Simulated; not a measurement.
```cif
data_structure
_symmetry_space_group_name_H-M 'P 1'
_symmetry_Int_Tables_number 1
_cell_length_a 5.1150
_cell_length_b 5.1150
_cell_length_c 4.7490
_cell_angle_alpha 90.000
_cell_angle_beta 90.000
_cell_angle_gamma 120.000
_cell_volume 107.60
loop_
_atom_site_label
_atom_site_type_symbol
_atom_site_fract_x
_atom_site_fract_y
_atom_site_fract_z
_atom_site_occupancy
Ti1 Ti 0.33115 0.00000 0.26025 1
Ti2 Ti 0.00000 0.33115 0.26025 1
Ti3 Ti 0.66885 0.66885 0.26025 1
Ti4 Ti 0.00000 0.66885 0.73975 1
Ti5 Ti 0.66885 0.00000 0.73975 1
Ti6 Ti 0.33115 0.33115 0.73975 1
O1 O 0.00000 0.00000 0.00000 1
```

Space group P-31m; computed without spin polarisation.

Theory: DFT PBE, scalar-relativistic, plane waves, PAW.

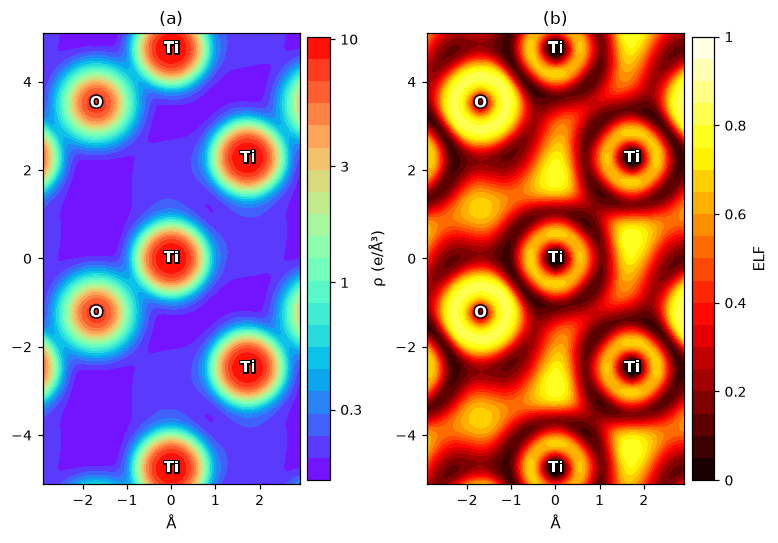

Ti6O. (a) valence charge density (pseudo); (b) ELF on the (010) plane of the conventional cell.

Core electrons are frozen (PAW), and the valence fields are smoothed inside the atomic spheres.

What does the map show?

Atoms in the plane: Ti and O.
Ti–O (2.10 Å): the density is about 0.46 e/Å³ at the midpoint; the ELF peaks at about 0.80 in the valence shell of O, 0.6 Å from its nucleus, and is about 0.10 at the midpoint: no shared electron pair shows on this line.
Ti–Ti (2.86 Å): ρ at the midpoint is about 0.19 e/Å³; the ELF is about 0.20 at the midpoint (no shared electron pair shows on this line).
Ti–Ti (3.02 Å): ρ is about 0.17 e/Å³ halfway; the ELF is about 0.30 at the midpoint; no localised pair shows between them.
Between the atoms the lowest density in this plane is 0.15 e/Å³.
The ELF has a maximum of about 0.80 in the space between the atoms, 1.7 Å from four Ti atoms, on no atom or two-centre bond.
The features right at Ti lie inside the PAW spheres, where the map follows smoothed inner orbitals and isn't to be read closely.

The PBE single point behind this (7 atoms in its input) took 87 s of wall time on 2 threads (processor not recorded). Command: `dft run input.yaml --threads 2 --pin off --max-ram 5120MiB --backend cpu --events-out ev --progress --plain --runs-dir out`. The program was a development build.
